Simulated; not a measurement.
**Two runs on Bi₂Te₂Se**

System: Bi₂Te₂Se (P-1, 5 atoms in the cell).
Method of the first run: DFT, r2SCAN, plane waves, PAW, no spin polarisation.

The structure derives from a Materials Project entry. The geometry comes from this level: r2scan-rvv10 (a point of a series of strains). Text and figures count atoms from 1; the logs count them from 0 in places.

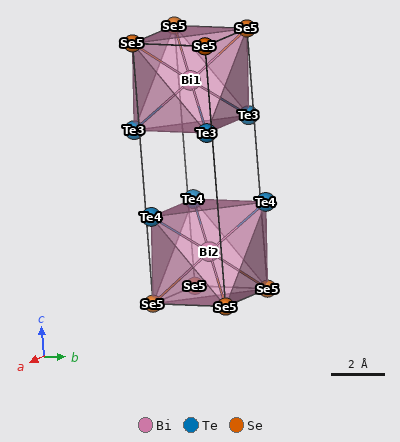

The structure (polyhedral view of the cell of the calculation, set on other vectors, seen slightly off an axis; polyhedra are completed across the faces of the cell; atoms are numbered from 1 in the order of the input).

### Input, the first run
```yaml
crystal:
  lattice:
    - [2.1851968323, 1.3003537844, 10.2732961372]
    - [-2.1181148421, 1.1841643692, 10.2732961372]
    - [-0.0670819901, -2.4845181536, 10.2732961372]
  atoms:
    - { symbol: Bi, position: [0.5991539289, 0.6143161962, 0.6069717378] }
    - { symbol: Bi, position: [0.4008460711, 0.3856838038, 0.3930282622] }
    - { symbol: Te, position: [0.2000471179, 0.2334407693, 0.2161412] }
    - { symbol: Te, position: [0.7999528821, 0.7665592307, 0.7838588] }
    - { symbol: Se, position: [0.0, 0.0, 0.0] }
kpoints:
  mp_grid: { grid: [8, 8, 8] }
  band_path:
    path:
      - [0.0, 0.0, 0.0]
      - [0.5, 0.5, 0.5]
      - [0.823585379, 0.176414621, 0.5]
      - [0.5, -0.176414621, 0.176414621]
      - [0.5, 0.0, 0.0]
      - [0.3382073105, -0.3382073105, 0.0]
      - [0.6617926895, 0.0, 0.3382073105]
      - [0.5, 0.0, 0.5]
    npoints: 1
hamiltonian:
  xc: r2scan
scf:
  occupations: { method: fixed }
  n_extra_bands: 5
output:
  forces: true
  stress: true
  eigenvalues: true
```

Command:
```bash
dft run input.yaml --threads 4 --pin off --max-ram 4608MiB --backend cpu --events-out ev --progress --plain --runs-dir out
```

Hardware: 4 threads of Arm Neoverse V2, 24 GiB of memory available, shared host.

### Output, shortened to warnings, some set-up lines, iterations and results (the first run)
```
Basis set: ecut = 500 eV, 4153 PW (Γ), FFT grids on a1−a2, a2−a3, a2, exchange–correlation on 128×128×320 points (64 copies of the dense FFT grid, shifted against one another)
Symmetry: 2 space group operations
k-points: 260 of 512
Initial density: superposition of atomic densities (neutral atoms: chi_scale 0, normalization atom), corrected by the library's trained network
[...]
SCF iter   1: F=—  HF=-44291.521800 eV  |F-HF|=—  |Δ(HF+E_count)|=         —  Δρ=3.81e-3  dr2=3.46e-2  dr2_τ=8.36e-3  ethr=1.77e-3  ⟨swp⟩=5.1  Hψ=39646  notcnv=0  defer=660
SCF iter   2: F=—  HF=-44291.534631 eV  |F-HF|=—  |Δ(HF+E_count)|=   1.28e-2  Δρ=2.04e-3  dr2=8.68e-3  dr2_τ=2.47e-4  ethr=4.43e-5  ⟨swp⟩=2.8  Hψ=24509  notcnv=0  defer=780
SCF iter   3: F=—  HF=-44291.535265 eV  |F-HF|=—  |Δ(HF+E_count)|=   6.35e-4  Δρ=6.95e-4  dr2=1.71e-3  dr2_τ=4.73e-5  ethr=1.11e-5  ⟨swp⟩=3.0  Hψ=14549  notcnv=0  defer=780
SCF iter   4: F=—  HF=-44291.535311 eV  |F-HF|=—  |Δ(HF+E_count)|=   4.54e-5  Δρ=3.00e-4  dr2=1.78e-4  dr2_τ=3.76e-6  ethr=2.19e-6  ⟨swp⟩=2.1  Hψ=15724  notcnv=0  defer=780
SCF iter   5: F=—  HF=-44291.535365 eV  |F-HF|=—  |Δ(HF+E_count)|=   5.40e-5  Δρ=9.92e-5  dr2=2.51e-5  dr2_τ=2.74e-7  ethr=2.28e-7  ⟨swp⟩=2.0  Hψ=14558  notcnv=0  defer=533
SCF iter   6: F=—  HF=-44291.535423 eV  |F-HF|=—  |Δ(HF+E_count)|=   5.88e-5  Δρ=2.62e-5  dr2=1.40e-6  dr2_τ=3.12e-8  ethr=3.22e-8  ⟨swp⟩=2.0  Hψ=21321  notcnv=0  defer=273
SCF iter   7: F=-44291.535424 eV  HF=-44291.535424 eV  |F-HF|=5.61e-8  |Δ(HF+E_count)|=   7.35e-7  Δρ=6.63e-6  dr2=9.18e-8  dr2_τ=4.33e-9  ethr=1.28e-10  ⟨swp⟩=11.0  Hψ=71208 …
SCF 1 converged in 7 iterations: F = -44291.535424 eV  dr2 = 9.18e-8
NSCF: frozen V_eff on 8 k-points
SCF converged after 7 iterations
Free energy (F): -44291.535424 eV
Harris-Foulkes:  -44291.535424 eV  (|F-HF|=5.61e-8)
Internal energy: -44291.535424 eV  (E = F + TS)
E sigma→0 (E₀):  -44291.535424 eV
Fermi energy:    8.601506 eV
--- Per-component energies (eV) ---
  E_band       = -1195.047551
  E_kinetic    = 1079.315627
  E_local      = -8598.875640  (includes V_loc(G=0)·N_el)
  E_nonlocal   = -90.328287
  E_hartree    = 4092.018293
  E_xc         = -611.371505
  E_vxc        = -642.877204  (∫ρ·V_xc dr)
  E_paw        = -32674.221022  (= ΣΔE_a)
  E_vpaw       = -1166.588206  (= ΣTr[D̂ρ^β])
  E_aug_tail   = -0.000839  (compensation charges beyond the density's cutoff)
  E_vtau       = 40.277066  (kinetic-family band-sum trace: ∫τ·v_τ [+ j·A + Jᵃ·Aᵃ] dr)
  E_ewald      = -7488.628086
  E_core_change = 0.556035  (= ΣΔE_core)
  E_smearing   = -0.000000  (= −TS)
  E_closure    = -0.000000  (closes the sum)
  Σ components = -44291.535424   (vs F -44291.535424, Δ=0.00e0)
--- Forces (eV/Å), atoms counted from 1 ---
  atom   1  Bi     0.00365158    -0.00118696    -0.03018794
  atom   2  Bi    -0.00365158     0.00118696     0.03018794
  atom   3  Te    -0.00390394     0.00116720     0.02323029
  atom   4  Te     0.00390394    -0.00116720    -0.02323029
  atom   5  Se     0.00000000     0.00000000     0.00000000
  max |Σ_I F_I| component: 0.00e0 eV/Å
--- Stress (GPa, compression-positive) ---
        0.956938      -1.526723       0.493687
       -1.526723       1.037641      -0.052138
        0.493687      -0.052138       1.008870
  P = ⅓ Tr σ = 1.0011 GPa (10.011 kbar)
```

The input of the second run differs as follows (lines with − go, lines with + come):
```diff
-  xc: r2scan
+  xc: pbe
-  occupations: { method: fixed }
+  occupations: { method: fermi_dirac, width: 0.02 }
+  write_density: true
+  write_potential: true
+  elf: true
+  volumetric_format: npy
```

Predict how the results change.

The total energies belong to different methods, so their difference says nothing on which is more stable or more accurate. The gap on the mesh goes from 0.41 to 0.18 eV. The pressure goes from 1.00 to 1.79 GPa. The largest force goes from 0.030 to 0.185 eV/Å. The functional changes from r2SCAN to PBE. The number of SCF iterations is the same. The default cutoff goes from 500 to 420 eV with the change. The plane waves at Γ go from 4153 to 3207. On the same kind of shared host the second run took about 0.67 times as long.

### Output, shortened to warnings, some set-up lines, iterations and results (the second run)
```
Basis set: ecut = 420 eV, 3207 PW (Γ), FFT grids on a1−a2, a2, −a2+a3, exchange–correlation on 60×144×60 points (8 copies of the dense FFT grid, shifted against one another)
Symmetry: 2 space group operations
k-points: 260 of 512
Initial density: superposition of atomic densities (neutral atoms: chi_scale 0, normalization atom), corrected by the library's trained network
[...]
SCF iter   1: F=—  HF=-44223.553987 eV  |F-HF|=—  |Δ(HF+E_count)|=         —  Δρ=1.04e-3  dr2=3.17e-3  ethr=1.77e-3  ⟨swp⟩=8.6  Hψ=46721  notcnv=0
SCF iter   2: F=—  HF=-44223.551401 eV  |F-HF|=—  |Δ(HF+E_count)|=   2.59e-3  Δρ=5.40e-4  dr2=3.92e-4  ethr=4.06e-6  ⟨swp⟩=2.9  Hψ=25322  notcnv=0  defer=222
SCF iter   3: F=—  HF=-44223.551630 eV  |F-HF|=—  |Δ(HF+E_count)|=   2.29e-4  Δρ=2.95e-4  dr2=1.31e-4  ethr=5.02e-7  ⟨swp⟩=2.9  Hψ=21129  notcnv=0  defer=222
SCF iter   4: F=—  HF=-44223.551783 eV  |F-HF|=—  |Δ(HF+E_count)|=   1.53e-4  Δρ=8.18e-5  dr2=2.80e-5  ethr=1.68e-7  ⟨swp⟩=2.0  Hψ=14929  notcnv=0  defer=222
SCF iter   5: F=—  HF=-44223.551756 eV  |F-HF|=—  |Δ(HF+E_count)|=   2.72e-5  Δρ=3.28e-5  dr2=4.19e-6  ethr=3.59e-8  ⟨swp⟩=2.3  Hψ=21073  notcnv=0  defer=222
SCF iter   6: F=—  HF=-44223.551758 eV  |F-HF|=—  |Δ(HF+E_count)|=   2.56e-6  Δρ=1.21e-5  dr2=3.86e-7  ethr=5.37e-9  ⟨swp⟩=2.0  Hψ=13691  notcnv=0  defer=222
SCF iter   7: F=-44223.551759 eV  HF=-44223.551759 eV  |F-HF|=2.77e-8  |Δ(HF+E_count)|=   4.53e-7  Δρ=3.51e-6  dr2=3.79e-8  ethr=1.28e-10  ⟨swp⟩=14.6  Hψ=102957  notcnv=0
SCF 1 converged in 7 iterations: F = -44223.551759 eV  dr2 = 3.79e-8
  Residual-converged pass: ⟨swp⟩=1.0  Hψ=12481  notcnv=0  max |occ|·‖R‖ = 7.1e-9 eV (tolerance 1.0e-8 eV)  dr2=3.79e-8  dr2_onsite=2.91e-8  max |Δocc| = 2.5e-11
NSCF: frozen V_eff on 8 k-points
SCF converged after 7 iterations
Free energy (F): -44223.551759 eV
Harris-Foulkes:  -44223.551759 eV  (|F-HF|=2.77e-8)
Internal energy: -44223.551750 eV  (E = F + TS)
E sigma→0 (E₀):  -44223.551754 eV
Entropy (-TS):   -0.000009 eV (-0.002 meV/atom)
Fermi energy:    8.831532 eV
--- Per-component energies (eV) ---
  E_band       = -1135.232102
  E_kinetic    = 1081.909963
  E_local      = -8595.895052  (includes V_loc(G=0)·N_el)
  E_nonlocal   = -93.413961
  E_hartree    = 4090.245528
  E_xc         = -656.527312
  E_vxc        = -596.014356  (∫ρ·V_xc dr)
  E_paw        = -32561.241013  (= ΣΔE_a)
  E_vpaw       = -1112.312633  (= ΣTr[D̂ρ^β])
  E_aug_tail   = -0.001817  (compensation charges beyond the density's cutoff)
  E_ewald      = -7488.628086
  E_smearing   = -0.000009  (= −TS)
  E_closure    = 0.000000  (closes the sum)
  Σ components = -44223.551759   (vs F -44223.551759, Δ=0.00e0)
--- Forces (eV/Å), atoms counted from 1 ---
  atom   1  Bi     0.01263853    -0.00057944     0.07700210
  atom   2  Bi    -0.01263853     0.00057944    -0.07700210
  atom   3  Te    -0.02450049     0.00115889    -0.18288326
  atom   4  Te     0.02450049    -0.00115889     0.18288326
  atom   5  Se     0.00000000     0.00000000     0.00000000
  max |Σ_I F_I| component: 0.00e0 eV/Å
--- Stress (GPa, compression-positive) ---
        1.783041      -1.405063       0.493968
       -1.405063       1.848910      -0.048618
        0.493968      -0.048618       1.747996
  P = ⅓ Tr σ = 1.7933 GPa (17.933 kbar)
```

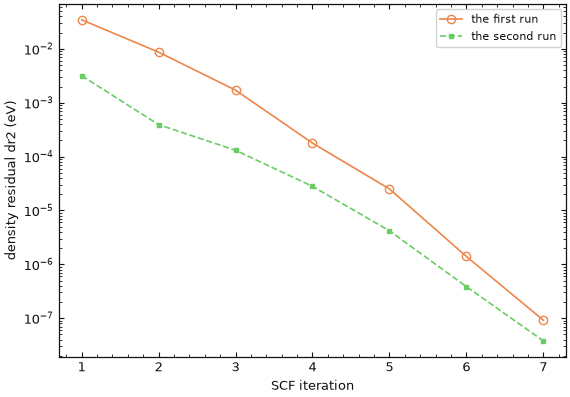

Convergence of the two runs: density residual dr2 against the SCF iteration. The first run takes 7 iterations in all, and the second run takes 7.

### The two runs side by side

```csv
quantity,the first run,the second run
outcome,converged,converged
free energy per atom (eV),−8858.3071,−8844.7104
gap on the mesh (eV),0.41,0.18
pressure (GPa),1.00,1.79
largest force (eV/Å),0.030,0.185
SCF iterations,7,7
irreducible k-points,260,260
plane waves at Γ,4153,3207
wall time (shared host),54 s,36 s
```

For both runs: Spin–orbit coupling is left out, which matters for Bi.
